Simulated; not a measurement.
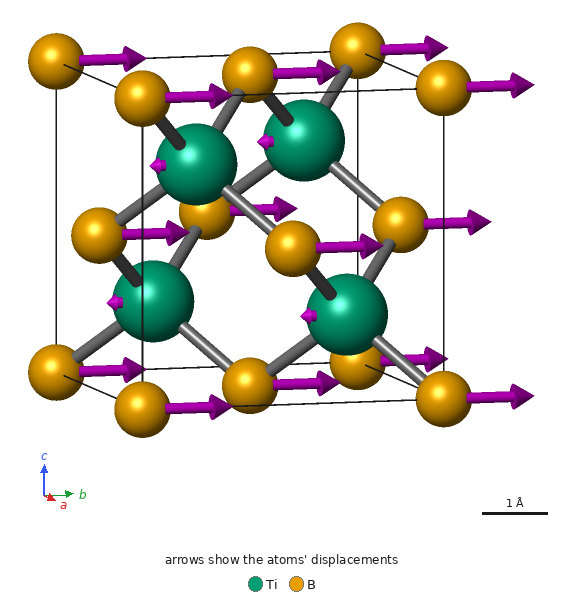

The lowest optical mode of crystalline TiB, space group F-43m (No. 216), at the zone centre. Displacements are drawn as purple arrows; their common scale and sign are arbitrary. A ball-and-stick model of the conventional cell (4 times the calculation's cell), seen slightly off an axis. Lengths and directions refer to the drawn axes.

Level of theory: DFT LDA, scalar-relativistic, plane waves, PAW. Set-up: plane-wave cutoff 420 eV; k-point mesh 16 × 16 × 16; occupations fermi dirac; smearing width 0.15 eV; no spin polarisation.

The frequencies depend somewhat on the k-mesh and the smearing.

Is the structure stable against all modes at this point?

Answer. Yes: this softest mode has a real frequency, and so have all others here. That speaks for this wave vector alone: the rest of the zone isn't judged here. This is the T₂ mode (triply degenerate; one member of the set is drawn) at 67.8 meV, the only optical level, infrared- and Raman-active by symmetry. The B sublattice moves against the Ti sublattice, along b; the kinetic energy is shared as B 82 %, Ti 18 %. In this calculation the crystal has no gap, so free carriers would screen its infrared response.

A run of the LDA phonon calculation behind this took 30 s of wall time on one thread of Arm Neoverse V2, with a peak memory of 0.64 GiB. The command was `dft run input.yaml --threads 1 --pin off --max-ram 3072MiB --backend cpu --events-out ev --progress --plain --runs-dir out`. The host was shared, and the program was a development build.
